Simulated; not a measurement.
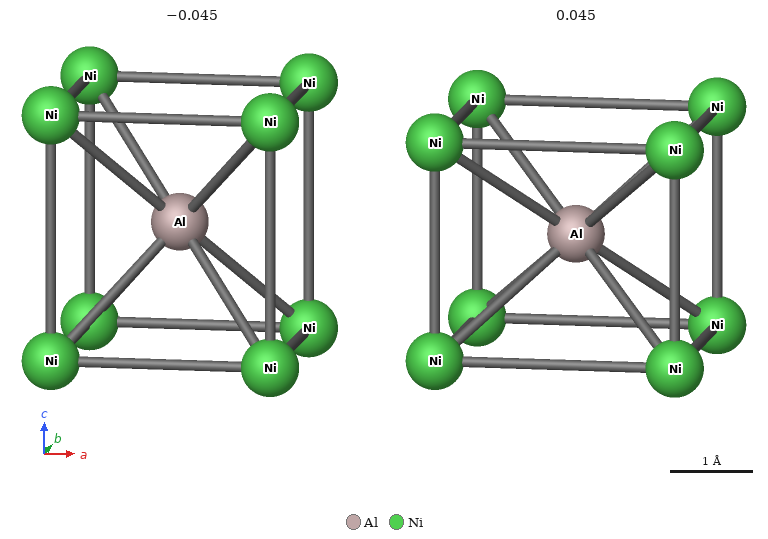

A crystal of AlNi (set up in Pm-3m), under biaxial strain in the a–b plane (c relaxed, atoms fixed by symmetry), with energies (extrapolated to zero smearing) counted from the relaxed crystal, which is the row at zero. The picture shows the first and the last member. Style: ball-and-stick. Shown: the cell of the calculation, slightly off an axis.

Computed with an electronic-structure code: DFT PBEsol, scalar-relativistic, plane waves, PAW. Settings: plane-wave cutoff 420 eV; k-point mesh 18 × 18 × 18; occupations gaussian; smearing width 0.1 eV; no spin polarisation; force threshold 0.008 eV/Å.

| strain | energy (meV/atom) | a (Å) | c (Å) |
| --- | --- | --- | --- |
| −0.045 | 24.60 | 2.734 | 3.067 |
| −0.03 | ? | ? | ? |
| −0.015 | 2.54 | 2.819 | 2.924 |
| 0.0 | 0.00 | 2.862 | 2.862 |
| 0.015 | 3.01 | 2.905 | 2.811 |
| 0.03 | 12.83 | 2.948 | 2.767 |
| 0.045 | 28.48 | 2.991 | 2.727 |

Fill in the missing row.

Answer. A parabola through three neighbouring rows (−0.045, −0.015, 0.0) gives, with Lagrange weights, (0.3333)(24.60) + (1.0000)(2.54) + (−0.3333)(0.00) = 10.74 meV/atom. The calculation gives 10.85 meV/atom (a = 2.776 Å, c = 2.992 Å). The estimate is 0.11 meV/atom too low. From the first member to the last: Ni–Ni 3.067 → 2.727 Å, Al–Al 3.067 → 2.727 Å, Ni–Ni 2.734 → 2.991 Å.

The whole series:

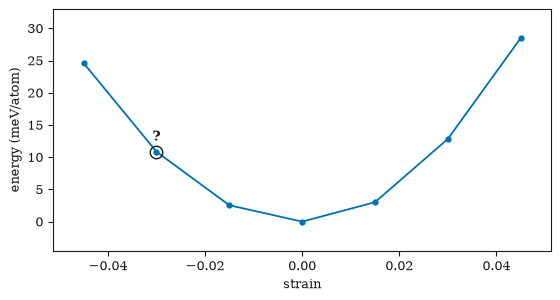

Wall time of the runs with 2 atoms in the input, where recorded: PBEsol single point, 3.2 s; PBEsol cell relaxation (6 runs), 44 to 75 s each. They ran on one thread of Arm Neoverse V2. Launch command: `dft run input.yaml --threads 1 --pin off --max-ram 2560MiB --backend cpu --events-out ev --progress --plain --runs-dir out`. This isn't a like-for-like benchmark. The hosts were shared, and the program was a development build.
